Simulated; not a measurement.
# N: what the fields show

Input

```
crystal:
  lattice:
    - [4.7321604542, 0.0, 0.0]
    - [0.0, 4.7321604542, 0.0]
    - [0.0, 0.0, 4.7321604542]
  atoms:
    - { symbol: "N", position: [-2.21095e-05, -2.21095e-05, -2.21095e-05], spin: 3.15 }
    - { symbol: "N", position: [0.5000221095, 1.0000221095, 0.4999778905], spin: 3.15 }
    - { symbol: "N", position: [0.4999778905, 0.5000221095, 1.0000221095], spin: 3.15 }
    - { symbol: "N", position: [1.0000221095, 0.4999778905, 0.5000221095], spin: 3.15 }
basis:
  ecutwfc: 420
kpoints:
  mp_grid: { grid: [6, 6, 6] }
hamiltonian:
  xc: lda
scf:
  occupations: { method: gaussian, width: 0.02 }
output:
  forces: true
  stress: true
  eigenvalues: true
  populations: true
  write_density: true
  write_potential: true
  elf: true
  volumetric_format: npy
magnetization:
  spin_polarized: true
relax:
  adjacent_minimum: "off"
  f_tol: 0.01
  max_steps: 30
```

Command:

```sh
dft run input.yaml --threads 1 --pin off --max-ram 2560MiB --backend cpu --events-out ev --progress --plain --runs-dir out
```

Below, planes, directions and counts refer to the conventional cell (a = 4.73 Å, b = 4.73 Å, c = 4.73 Å, α = 90.00°, β = 90.00°, γ = 90.00°).

Space group Fm-3m; changed on purpose from its base cell (volume × 0.94, shape and atoms relaxed); spin-polarised.

Level of theory: DFT LDA, scalar-relativistic, plane waves, PAW.

In a PAW calculation such maps are meaningful between the atoms, not at the nuclei.

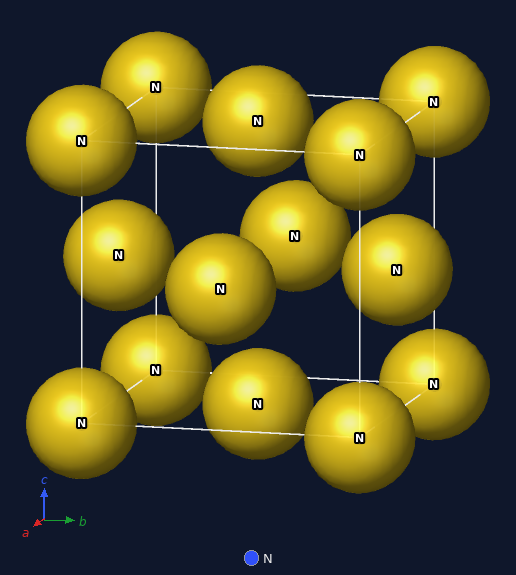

Figure 1. Isosurface of the magnetisation density (up minus down) at +0.2 e/Å³ (yellow), seen slightly off an axis.

Question: Where is the spin, and how is it ordered?

Answer: The largest spin moments sit on N: +2.9 μB (×4) in one cell of 4 atoms: parallel main moments (a ferromagnetic arrangement) in this solution. The cell of the calculation (4 atoms) carries 12.0 μB of net spin moment.

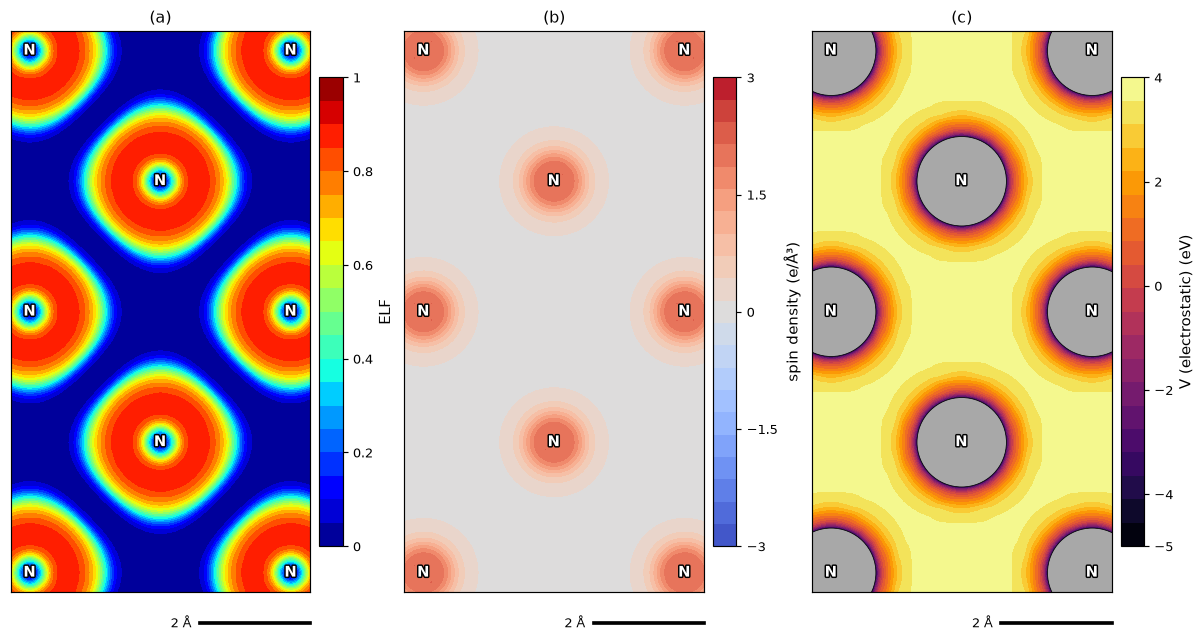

Figure 2. (a) ELF; (b) spin density; (c) electrostatic potential (local pseudopotential plus Hartree) felt by an electron on the (100) plane of the conventional cell. Grey discs cover the atomic cores in the potential map.

Question: Read the bonding off the picture.

Answer: The plane passes through N nuclei.
N–N (3.35 Å): the ELF is about 0 at the midpoint; no shared electron pair shows on this line.

Outside the cores the potential energy rises away from the atoms and is highest about 2.1 Å from the nearest atoms; its zero is arbitrary.

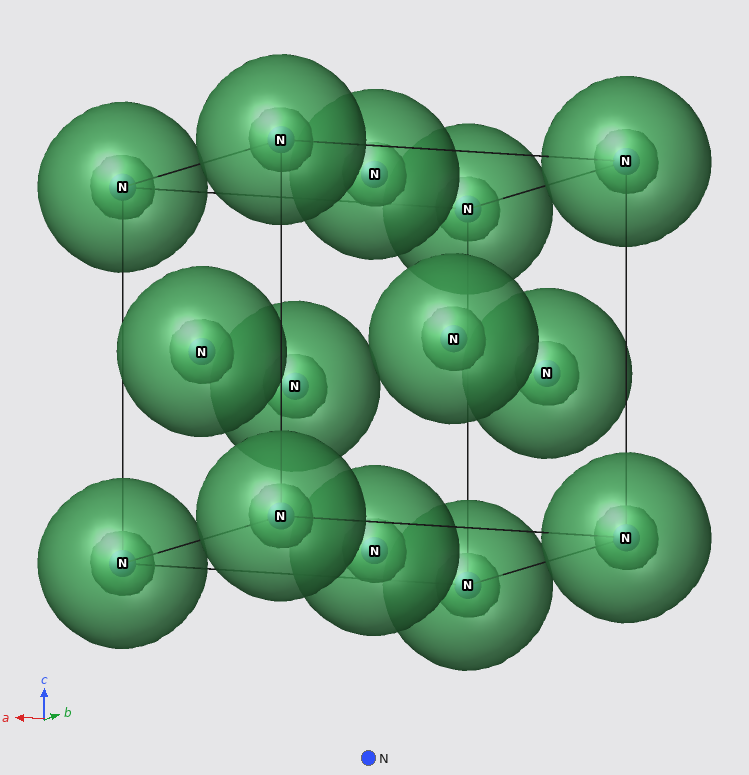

Figure 3. Isosurface of the electron localisation function at 0.75 (green), seen at an oblique angle. Only the valence region is drawn (cores and ρ < 0.01 e/Å³ removed).

Question: What do the ELF domains correspond to?

Answer: The ELF exceeds this value in four regions wrapped around N (the valence shell of each), counted in one cell of 4 atoms. Any copies at cell faces, edges or corners count once.

Question: Does the calculation make it a metal, or give it a gap?

Answer: It is gapped, with a Kohn–Sham gap of 1.5 eV on the k-point mesh (the band edges may lie off the mesh, which would make the gap smaller).

Time and hardware: a run of the LDA relaxation behind this (4 atoms in its input) took 19 s (wall time) on one thread of Arm Neoverse V1, with a peak memory of 0.37 GiB. The host was shared, and the program was a development build.
